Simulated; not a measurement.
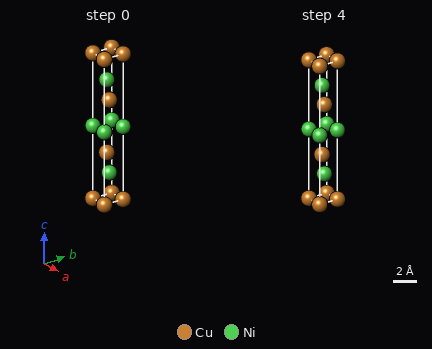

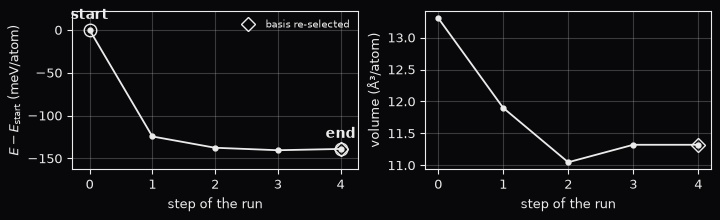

First and last geometry of a relaxation of solid CuNi (a generated structure, set up in R-3m) (coarse preliminary run), with the history of the run. The picture is a spheres-only view of the conventional cell (3 times the calculation's cell), seen slightly off an axis. Lengths and directions refer to the drawn axes.

Case: Ag → Cu, Pd → Ni on all its sites, cell and atoms relaxed.

The calculation used DFT PBE, scalar-relativistic, plane waves, PAW.

Input
```yaml
crystal:
  lattice:
    - [1.3285088817, 0.7670149604, 4.353028442]
    - [-1.3285088817, 0.7670149604, 4.353028442]
    - [0.0, -1.5340299209, 4.353028442]
  atoms:
    - { symbol: Cu, position: [0.0, 0.0, 0.0] }
    - { symbol: Ni, position: [0.5, 0.5, 0.5] }
basis:
  ecutwfc: 420
kpoints:
  mp_grid: { grid: [9, 9, 9] }
hamiltonian:
  xc: pbe
scf:
  occupations: { method: gaussian, width: 0.1 }
output:
  forces: true
  stress: true
  eigenvalues: true
relax:
  adjacent_minimum: "off"
  f_tol: 0.05
  max_steps: 60
  cell: { stress_tol: 0.5 }
```

> Did the run converge, and what did it change?

It converged. After 3 accepted moves (4 points after the start) the energy has fallen by 139 meV per atom. All forces vanish by symmetry, so only the cell relaxes. The pressure goes from −18.80 to −0.32 GPa. The SCF was repeated once at an unchanged geometry on a basis and grid sized afresh for the cell, which shifted the energy by 1.5 meV per atom at most. The atoms keep their places relative to the cell (all moves are under 0.005 Å). Cell: a = b 2.657 → 2.512 Å (−5.4 %), c 13.059 → 12.427 Å (−4.8 %). Volume −14.9 %. Near-neighbour distances that change, for instance: Ni2–Ni2 2.657 → 2.512 Å, Cu1–Cu1 2.657 → 2.512 Å, Cu1–Ni2 2.663 → 2.529 Å. The space group stays R-3m (No. 166). The run took about 5 core-seconds on a shared host.
